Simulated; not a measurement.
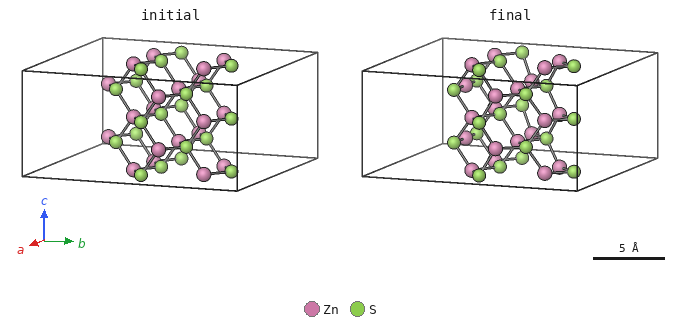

The structure of a wire of composition ZnS before (left) and after (right) a relaxation, at one scale.

The picture is a ball-and-stick view of the 2 repeat of the cell, with the vacuum cut short (origin shifted), seen slightly off an axis.

Case: wire along [1 1 0], 16 atoms a period.

The calculation used DFT PBEsol, scalar-relativistic, plane waves, PAW.

The input:
```yaml
crystal:
  lattice:
    - [16.6, 0.0, 0.0]
    - [0.0, 18.7, 0.0]
    - [0.0, 0.0, 3.7869388769]
  atoms:
    - { symbol: Zn, position: [0.5, 0.5357990663, 0.5], spin: 0.3 }
    - { symbol: Zn, position: [0.5, 0.2494065358, 0.5], spin: 0.3 }
    - { symbol: S, position: [0.5, 0.7505934642, 0.0], spin: 0.3 }
    - { symbol: S, position: [0.5, 0.4642009337, 0.0], spin: 0.3 }
    - { symbol: Zn, position: [0.614064424, 0.6789953315, 0.0], spin: 0.3 }
    - { symbol: Zn, position: [0.614064424, 0.3926028011, 0.0], spin: 0.3 }
    - { symbol: S, position: [0.385935576, 0.6073971989, 0.5], spin: 0.3 }
    - { symbol: S, position: [0.385935576, 0.3210046685, 0.5], spin: 0.3 }
    - { symbol: Zn, position: [0.385935576, 0.6789953315, 1.0], spin: 0.3 }
    - { symbol: Zn, position: [0.385935576, 0.3926028011, 1.0], spin: 0.3 }
    - { symbol: S, position: [0.614064424, 0.6073971989, 0.5], spin: 0.3 }
    - { symbol: S, position: [0.614064424, 0.3210046685, 0.5], spin: 0.3 }
    - { symbol: Zn, position: [0.271871152, 0.5357990663, 0.5], spin: 0.3 }
    - { symbol: Zn, position: [0.728128848, 0.5357990663, 0.5], spin: 0.3 }
    - { symbol: S, position: [0.271871152, 0.4642009337, 1.0], spin: 0.3 }
    - { symbol: S, position: [0.728128848, 0.4642009337, 0.0], spin: 0.3 }
basis:
  ecutwfc: 420
kpoints:
  mp_grid: { grid: [1, 1, 9] }
hamiltonian:
  xc: pbesol
scf:
  occupations: { method: gaussian, width: 0.05 }
  lower_state_search: "off"
output:
  forces: true
  stress: true
  eigenvalues: true
  populations: true
  write_density: true
  write_potential: true
  elf: true
  volumetric_format: npy
magnetization:
  spin_polarized: true
relax:
  adjacent_minimum: "off"
  f_tol: 0.02
  max_steps: 45
  cell: { fix: [a, b, alpha, beta, gamma], stress_tol: 0.03 }
```

Run as
```bash
dft run input.yaml --threads 4 --pin off --max-ram 11264MiB --backend cpu --events-out ev --progress --plain --runs-dir out
```

**What changed between the two?**

Zn2 moves most relative to the centre of the atoms: 1.30 Å. By element the largest moves are Zn 1.30 Å, S 0.25 Å. Along the periodic axis the drawn cell goes c 7.574 → 7.553 Å (−0.3 %). Among the contacts that change: Zn2–S12 2.319 → 2.130 Å, S4–Zn10 2.319 → 2.487 Å, S3–Zn5 2.319 → 2.160 Å, Zn13–S15 2.319 → 2.224 Å. Among the angles between lasting bonds that change: S8–Zn2–S12 109.5° → 179.4°, Zn5–S3–Zn9 109.5° → 79.5°, Zn2–S8–Zn10 109.5° → 90.1°. Over 8 accepted moves (10 points after the start) the energy falls by 3.786 eV per cell of the calculation. The largest force component goes from 2.2 to 0.019 eV/Å. The line search rejected the trial step at point 7 of the run, counted from 0. At 1 point the geometry stayed and the basis and grid were re-selected for the new cell (energy shift of 0.3 meV per cell of the calculation at most each time). The program noted that the starting moments weren't kept. The run may lie on a higher electronic state than the lowest, so the end point isn't shown to be the ground-state structure.

The PBEsol cell relaxation behind this (16 atoms in its input) took 11 min of wall time on 4 threads of Intel Xeon Platinum 8259CL (Skylake/Cascade Lake), with a peak memory of 2.9 GiB. The host was shared with other jobs. The program was a development build.
